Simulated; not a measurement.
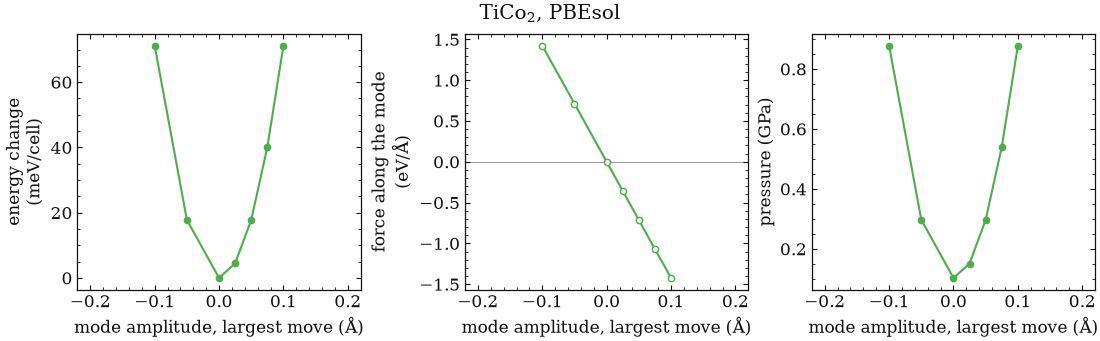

The plot gives the computed energy change, force along the mode and pressure against mode amplitude for TiCo₂, space group Fd-3m (No. 227).

The given structure:
```
CELL_PARAMETERS angstrom
0.00000 3.27632 3.27632
3.27632 0.00000 3.27632
3.27632 3.27632 0.00000
ATOMIC_POSITIONS crystal
Ti 0.50000 0.50000 0.50000
Ti 0.75000 0.75000 0.75000
Co 0.12500 0.12500 0.12500
Co 0.62500 0.12500 0.12500
Co 0.12500 0.12500 0.62500
Co 0.12500 0.62500 0.12500
```

Displacement pattern for amplitude 1 (x, y, z for each atom, in the order of the cell):
```
atom      x      y      z
 Ti1   0.00   1.00   0.00
 Ti2   0.00   1.00   0.00
 Co3  -0.09  -0.41  -0.09
 Co4   0.09  -0.41  -0.09
 Co5  -0.09  -0.41   0.09
 Co6   0.09  -0.41   0.09
```

How it was computed, with an electronic-structure code: a normal mode of the cell frozen into a crystal at growing amplitude, by plane-wave density functional theory with PAW datasets, free energies less that of the undisturbed cell, pressure positive in compression; scalar-relativistic. Level: PBEsol, no spin polarisation.

wave cutoff 420 eV; k mesh 12×12×12; occupations Gaussian; smearing width 0.15 eV; k shift (0, 0, 0) (mesh steps); start relaxed.

The points at mode amplitude −0.15, −0.05, 0.1 and 0.2 follow from computed ones by symmetry.

The points at mode amplitude −0.200 Å, −0.150 Å, 0.125 Å, 0.150 Å, 0.175 Å and 0.200 Å are left out of the plot. What values does the calculation give there?

```csv
"mode amplitude, largest move (Å)",energy change (meV/cell),force along the mode (eV/Å),pressure (GPa)
-0.200,283.0,2.80,3.175
-0.150,159.9,2.12,1.842
0.125,111.2,-1.77,1.313
0.150,159.9,-2.12,1.842
0.175,217.2,-2.46,2.463
0.200,283.0,-2.80,3.175
```

Note: no spin polarisation, a magnetic state may lie lower.

Timing: 9 of the runs behind this (PBEsol single point; inputs of 6 atoms) needed 19 to 33 s of wall time each (median 33 s), on 1 to 2 threads of Arm Neoverse V1 or Arm Neoverse V2. Launch command of the longest: `dft run input.yaml --threads 2 --pin off --max-ram 5120MiB --backend cpu --events-out ev --progress --plain --runs-dir out`. The hosts were shared with other jobs. The program was a development build.
